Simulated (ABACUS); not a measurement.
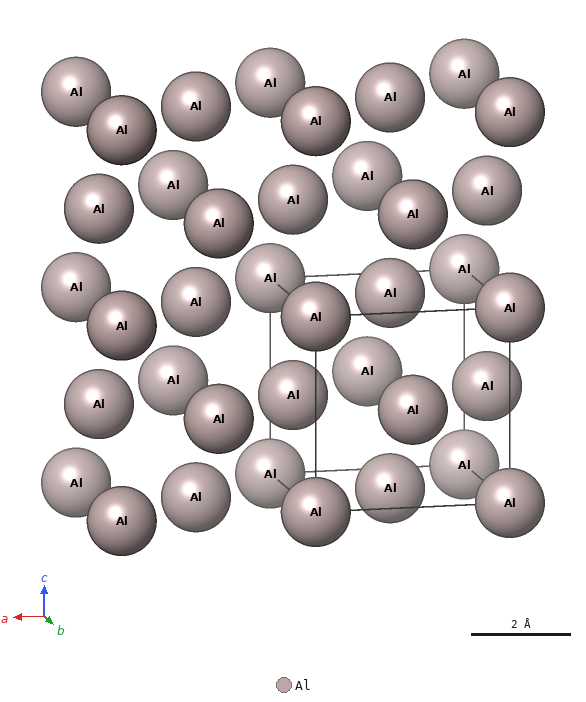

The input geometry (spheres-only view of the cell 4 times as large as that of the calculation, set on its symmetry axes, repeated 2 × 1 × 2, seen at an oblique angle).

Electronic-structure run, with input and output: Al (part 1 of 2)

- system: Al (Fm-3m, 1 atom in the cell)
- method: Kohn-Sham DFT of a periodic cell, PBE, PseudoDojo NC SR 0.4.1 PBE standard, no spin polarisation (ABACUS 3.10.1)

The structure derives from an entry of the Crystallography Open Database.

The program's output:
```
ABACUS v3.10.1

               Atomic-orbital Based Ab-initio Computation at UStc

 ------------------------------------------------------------------------------------

 READING GENERAL INFORMATION
                           global_out_dir = OUT.Al/
                           global_in_card = INPUT
                               pseudo_dir = ./
                              orbital_dir =
                                    DSIZE = 4
                                    GSIZE = 1

 READING UNITCELL INFORMATION
                                    ntype = 1
                  lattice constant (Bohr) = 1.88973
              lattice constant (Angstrom) = 1

 READING ATOM TYPE 1
                               atom label = Al
                      L=0, number of zeta = 1
                      L=1, number of zeta = 1
                      L=2, number of zeta = 1
             number of atom for this type = 1

                        TOTAL ATOM NUMBER = 1
DIRECT COORDINATES
    atom                   x                   y                   z     mag                  vx                  vy                  vz
taud_Al1            0.0000000000        0.0000000000        0.0000000000  0.0000        0.0000000000        0.0000000000        0.0000000000

                          Volume (Bohr^3) = 112.041
                             Volume (A^3) = 16.6027

 Lattice vectors: (Cartesian coordinate: in unit of a_0)
                   +0            +2.02481            +2.02481
             +2.02481                  +0            +2.02481
             +2.02481            +2.02481                  +0
 Reciprocal vectors: (Cartesian coordinate: in unit of 2 pi/a_0)
            -0.246937           +0.246937           +0.246937
            +0.246937           -0.246937           +0.246937
            +0.246937           +0.246937           -0.246937
 The esolver type has been set to : ksdft_pw

                PAO radial cut off (Bohr) = 10

 Read in pseudopotential file is Al.upf
                     pseudopotential type = NC
          exchange-correlation functional = PBE
                 nonlocal core correction = 1
                        valence electrons = 3
                                     lmax = 2
                           number of zeta = 2
                     number of projectors = 6
                           L of projector = 0
                           L of projector = 0
                           L of projector = 1
                           L of projector = 1
                           L of projector = 2
                           L of projector = 2
     initial pseudo atomic orbital number = 4

 SETUP THE ELECTRONS NUMBER
            electron number of element Al = 3
      total electron number of element Al = 3
            AUTOSET number of electrons:  = 3
                           occupied bands = 2
                                   NBANDS = 12
                                   NLOCAL = 9

 SETUP THE PLANE WAVE BASIS
 energy cutoff for charge/potential (unit:Ry) = 164
            fft grid for charge/potential = [ 24, 24, 24 ]
                        fft grid division = [ 1, 1, 1 ]
        big fft grid for charge/potential = [ 24, 24, 24 ]
                                     nbxx = 13824
                                     nrxx = 13824

 SETUP PLANE WAVES FOR CHARGE/POTENTIAL
                    number of plane waves = 3943
                         number of sticks = 337

 PARALLEL PW FOR CHARGE/POTENTIAL
     PROC   COLUMNS(POT)             PW
        1            337           3943
 --------------- sum -------------------
        1            337           3943
                            number of |g| = 83
                                  max |g| = 14.8177
                                  min |g| = 0

----------- Double Check Mixing Parameters Begin ------------
mixing_type: broyden
mixing_beta: 0.7
mixing_gg0: 1
mixing_gg0_min: 0.1
mixing_ndim: 8
----------- Double Check Mixing Parameters End ------------

 LATTICE VECTORS: (CARTESIAN COORDINATE: IN UNIT OF A0)
                   +0            +2.02481            +2.02481
             +2.02481                  +0            +2.02481
             +2.02481            +2.02481                  +0
                       right hand lattice = 1
                                   NORM_A = 2.86351
                                   NORM_B = 2.86351
                                   NORM_C = 2.86351
                           ALPHA (DEGREE) = 60
                           BETA  (DEGREE) = 60
                           GAMMA (DEGREE) = 60

 The lattice vectors have been changed (STRU_SIMPLE.cif)

(for optimal symmetric configuration:)
                             BRAVAIS TYPE = 3
                     BRAVAIS LATTICE NAME = 03. Cubic F (face-centered)
                                    ibrav = 3
                                    IBRAV = 3
                                  BRAVAIS = FACE CENTERED CUBIC
                       LATTICE CONSTANT A = 4.04961
Original cell was already a primitive cell.
                        ROTATION MATRICES = 48
              PURE POINT GROUP OPERATIONS = 48
                   SPACE GROUP OPERATIONS = 48
                              POINT GROUP = O_h
               POINT GROUP IN SPACE GROUP = O_h

 SETUP K-POINTS
                                    nspin = 1
                   Input type of k points = Monkhorst-Pack(Gamma)
                                   nkstot = 729
                       right hand lattice = 1
(for reciprocal lattice: )
                             BRAVAIS TYPE = 2
                     BRAVAIS LATTICE NAME = 02. Cubic I (body-centered)
                                    ibrav = 2
                       right hand lattice = 1
(for k-lattice: )
                             BRAVAIS TYPE = 2
                     BRAVAIS LATTICE NAME = 02. Cubic I (body-centered)
                                    ibrav = 2
                       right hand lattice = 1
                        ROTATION MATRICES = 48
                               nkstot_ibz = 35
K-POINTS REDUCTION ACCORDING TO SYMMETRY
     IBZ    DIRECT_X    DIRECT_Y    DIRECT_Z  WEIGHT  ibz2bz
       1  0.00000000  0.00000000  0.00000000  0.0014       0
       2  0.11111111  0.11111111  0.11111111  0.0110       1
       3  0.22222222  0.22222222  0.22222222  0.0110       2
       4  0.33333333  0.33333333  0.33333333  0.0110       3
       5  0.44444444  0.44444444  0.44444444  0.0110       4
       6  0.11111111  0.11111111  0.00000000  0.0082      10
       7  0.22222222  0.22222222  0.11111111  0.0329      11
       8  0.33333333  0.33333333  0.22222222  0.0329      12
       9  0.44444444  0.44444444  0.33333333  0.0329      13
      10 -0.44444444  0.44444444  0.44444444  0.0329      14
      11  0.44444444  0.33333333  0.33333333  0.0329      15
      12  0.22222222  0.22222222  0.33333333  0.0329      16
      13  0.22222222  0.11111111  0.11111111  0.0165      17
      14  0.22222222  0.22222222  0.00000000  0.0082      20
      15  0.33333333  0.11111111  0.33333333  0.0329      21
      16  0.44444444  0.44444444  0.22222222  0.0329      22
      17 -0.33333333  0.44444444  0.44444444  0.0329      23
      18 -0.44444444  0.33333333  0.33333333  0.0329      24
      19  0.44444444  0.22222222  0.22222222  0.0165      25
      20  0.33333333  0.33333333  0.00000000  0.0082      30
      21  0.44444444  0.44444444  0.11111111  0.0329      31
      22 -0.22222222  0.44444444  0.44444444  0.0329      32
      23 -0.33333333  0.33333333  0.33333333  0.0165      33
      24  0.44444444  0.44444444  0.00000000  0.0082      40
      25 -0.11111111  0.44444444  0.44444444  0.0165      41
      26  0.33333333  0.11111111  0.22222222  0.0329     102
      27  0.44444444  0.33333333  0.22222222  0.0658     103
      28 -0.44444444  0.44444444  0.33333333  0.0658     104
      29  0.44444444  0.33333333  0.11111111  0.0329     112
      30 -0.44444444  0.44444444  0.22222222  0.0658     113
[... 5 further k points ...]

                               nkstot now = 35
[... K-POINTS DIRECT COORDINATES: 35 rows ...]

           k-point number in this process = 9
       minimum distributed K point number = 8
[... stars of the k points ...]

[... K-POINTS CARTESIAN COORDINATES: 9 rows ...]

[... K-POINTS DIRECT COORDINATES: 9 rows ...]

 SETUP PLANE WAVES FOR WAVE FUNCTIONS
     energy cutoff for wavefunc (unit:Ry) = 41
              fft grid for wave functions = [ 24, 24, 24 ]
                    number of plane waves = 645
                         number of sticks = 97

 PARALLEL PW FOR WAVE FUNCTIONS
     PROC   COLUMNS(POT)             PW
        1             97            645
 --------------- sum -------------------
        1             97            645

 SETUP NONLOCAL PSEUDOPOTENTIALS IN PLANE WAVE BASIS
 Al non-local projectors:
 projector 1 L=0
 projector 2 L=0
 projector 3 L=1
 projector 4 L=1
 projector 5 L=2
 projector 6 L=2
      TOTAL NUMBER OF NONLOCAL PROJECTORS = 18

 Init Non-Local PseudoPotential table :
 Init Non-Local-Pseudopotential done.

                                     npwx = 531

 Make real space PAO into reciprocal space.
       max mesh points in Pseudopotential = 1001
     dq(describe PAO in reciprocal space) = 0.01
                                    max q = 773

 number of pseudo atomic orbitals for Al is 2
WARNING: norm of atomic wavefunction # 1 of atomic type Al is 0.99999, renormalized
WARNING: norm of atomic wavefunction # 2 of atomic type Al is 0.998797, renormalized

 -------------------------------------------
 SELF-CONSISTENT
 -------------------------------------------
                                 init_chg = atomic

 PW ALGORITHM --------------- ION=   1  ELEC=   1--------------------------------
 Notice: Threshold on eigenvalues was too large.
 hsover_error=0.03 > DRHO=0.00572418
 Origin diag ethr = 0.01
 New diag ethr = 0.000190806

 Density error is 0.00573295891131
                          Error Threshold = 0.000190806159996
----------------------------------------------------------
     Energy           Rydberg                 eV
----------------------------------------------------------
 E_KohnSham     -4.6332969801        -63.0392394555
 E_Harris       -4.6126512773        -62.7583402584
 E_Fermi        0.5785050390         7.8709648521
----------------------------------------------------------

 PW ALGORITHM --------------- ION=   1  ELEC=   2--------------------------------

 Density error is 0.00068248840681
                          Error Threshold = 0.000191098630377
----------------------------------------------------------
     Energy           Rydberg                 eV
----------------------------------------------------------
 E_KohnSham     -4.6331270154        -63.0369269675
 E_Harris       -4.6251413715        -62.9282767083
 E_Fermi        0.5766448466         7.8456556358
----------------------------------------------------------

 PW ALGORITHM --------------- ION=   1  ELEC=   3--------------------------------

 Density error is 5.03978256092e-07
                          Error Threshold = 2.27496135603e-05
----------------------------------------------------------
     Energy           Rydberg                 eV
----------------------------------------------------------
 E_KohnSham     -4.6331441204        -63.0371596925
 E_Harris       -4.6331488629        -63.0372242182
 E_Fermi        0.5760007394         7.8368921083
----------------------------------------------------------

 PW ALGORITHM --------------- ION=   1  ELEC=   4--------------------------------

 Density error is 2.04379887002e-08
                          Error Threshold = 1.67992752031e-08
----------------------------------------------------------
     Energy           Rydberg                 eV
----------------------------------------------------------
 E_KohnSham     -4.6331449021        -63.0371703285
 E_Harris       -4.6330968999        -63.0365172254
 E_Fermi        0.5760145442         7.8370799322
----------------------------------------------------------

 PW ALGORITHM --------------- ION=   1  ELEC=   5--------------------------------

 Density error is 4.16002210473e-10
                          Error Threshold = 6.81266290006e-10
----------------------------------------------------------
     Energy           Rydberg                 eV
----------------------------------------------------------
 E_KohnSham     -4.6331449024        -63.0371703328
 E_KS(sigma->0) -4.6329562914        -63.0346041483
 E_Harris       -4.6331396062        -63.0370982740
 E_band         0.7645445999         10.4021629332
 E_one_elec     2.9154186468         39.6663056523
 E_Hartree      0.0074220980         0.1009828234
 E_xc           -2.1635234930        -29.4362472614
 E_Ewald        -5.3920849322        -73.3630791782
 E_entropy(-TS) -0.0003772220        -0.0051323690
 E_descf        0.0000000000         0.0000000000
 E_exx          0.0000000000         0.0000000000
 E_Fermi        0.5760125700         7.8370530712
----------------------------------------------------------

 charge density convergence is achieved
 final etot is -63.037170333 eV
 EFERMI = 7.8370530712 eV
```
